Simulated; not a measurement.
```xyz
4
Lattice="1.8380 1.0612 6.4567 -1.8380 1.0612 6.4567 0.0000 -2.1223 6.4567" Properties=species:S:1:pos:R:3 pbc="T T T"
Se    0.0000    0.0000    5.0556
Se    0.0000    0.0000   14.3144
Cu    0.0000    0.0000   16.5807
Cr    0.0000    0.0000    0.0000
```

Space group R3m; not relaxed (largest force 0.8 eV/Å); computed pressure about −3 GPa in this cell.

Theory: Kohn-Sham DFT of a periodic cell, PBEsol, built-in PAW.

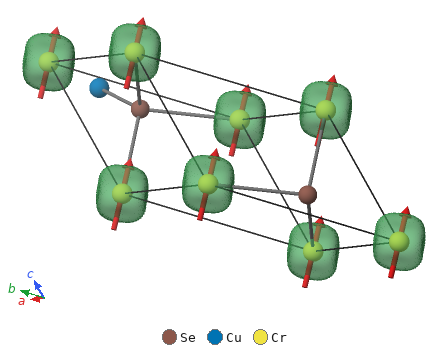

CrCuSe₂. Isosurface of the size of the magnetisation density at 0.5 e/Å³ (green), with the spin moments of the magnetic sites as arrows; seen at an oblique angle.

In a PAW calculation such maps are meaningful between the atoms, not at the nuclei.

Describe the magnetic structure.

Answer. Spin moments: Cr 2.7 μB. There is one magnetic site in the cell.

Run time: a run of the PBEsol single point behind this (4 atoms in its input) took 2.1 min of wall time on one thread of Intel Xeon at 2.3 GHz, with a peak memory of 0.68 GiB. The host was shared, so the time is rough. The program was a development build.
